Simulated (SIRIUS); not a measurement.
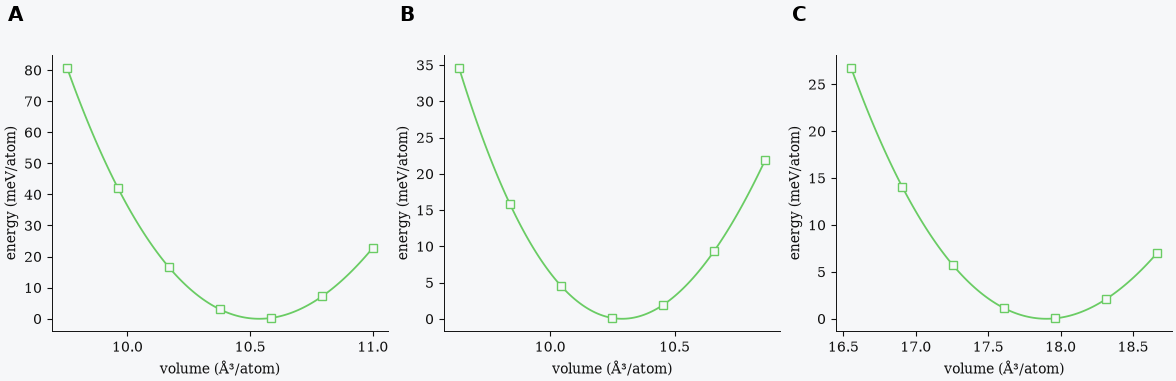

Each panel shows the energy against volume for one of these solids: MgS, Fm-3m (No. 225); WC, P-6m2 (No. 187); ZrB₂, P6/mmm (No. 191).

Method: plane-wave DFT, no spin polarisation; energies at scaled volumes of the given cell, shape and fractions fixed, counted from the fit's minimum, third-order Birch-Murnaghan fit (SIRIUS 7.10.0). Level: PBE.

> Match the panels to the solids.

A is WC (energy from 0.26 meV/atom to 80.68 meV/atom, V0 10.54 Å³/atom, B0 388 GPa); B is ZrB₂ (energy from 0.12 meV/atom to 34.62 meV/atom, V0 10.29 Å³/atom, B0 239 GPa); C is MgS (energy from 0.05 meV/atom to 26.74 meV/atom, V0 17.9 Å³/atom, B0 73.9 GPa).

For WC, limits of the calculation: coarse k mesh; the atomic fractions, and in a volume scan the shape, are frozen while scaling, which makes layered, chain and framework solids too stiff.

For ZrB₂, limits of the calculation: coarse k mesh; the atomic fractions, and in a volume scan the shape, are frozen while scaling, which makes layered, chain and framework solids too stiff.

Run times: 3 timed runs behind this (inputs of 2 to 3 atoms) needed 65 s to 2 min of wall time each, on one thread of Arm Neoverse V1 or Arm Neoverse V2. The hosts were shared, so the times are rough.
